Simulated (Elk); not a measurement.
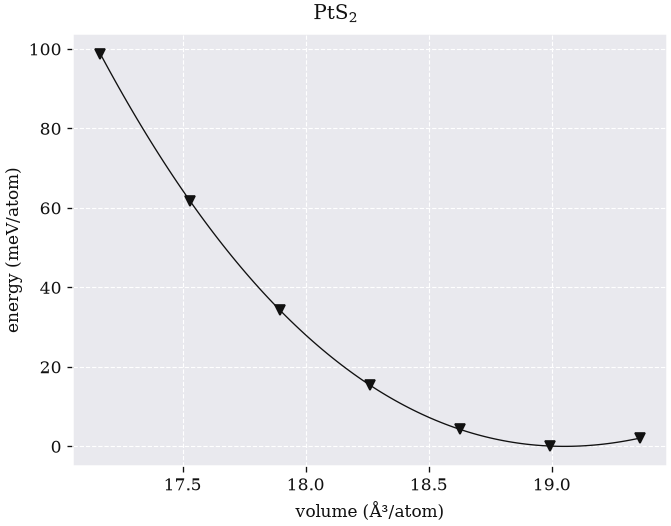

The plot gives the computed energy against volume for PtS₂, space group P-3m1 (No. 164).

Cell as given: a = 3.543 Å, b = 3.543 Å, c = 5.039 Å, α = 90.00°, β = 90.00°, γ = 120.00°; 3 atoms.

Method: all-electron LAPW DFT, no spin polarisation; energies at scaled volumes of the given cell, shape and fractions fixed, counted from the fit's minimum, third-order Birch-Murnaghan fit (Elk 11.2.3 (patched build)). Level: PBEsol.

- k mesh: 9×9×5
- occupations: Fermi–Dirac
- smearing width: 0.05 eV
- potentials: APW+lo converged
- program settings: rgkmax 10

Give the values behind the plot as a table.

| volume (Å³/atom) | energy (meV/atom) |
| --- | --- |
| 17.17 | 98.82 |
| 17.53 | 61.71 |
| 17.90 | 34.24 |
| 18.26 | 15.40 |
| 18.63 | 4.29 |
| 18.99 | 0.08 |
| 19.36 | 2.07 |

Caveats: spin-orbit coupling left out, heavy elements; the atomic fractions, and in a volume scan the shape, are frozen while scaling, which makes layered, chain and framework solids too stiff.

Cost: the PBEsol equation of state behind this (3 atoms in its input) took 61 min (wall time) on 4 threads of Intel Xeon at 2.5 GHz (Skylake/Cascade Lake). The command was `OMP_NUM_THREADS=4 elk`. The host was shared with other jobs.
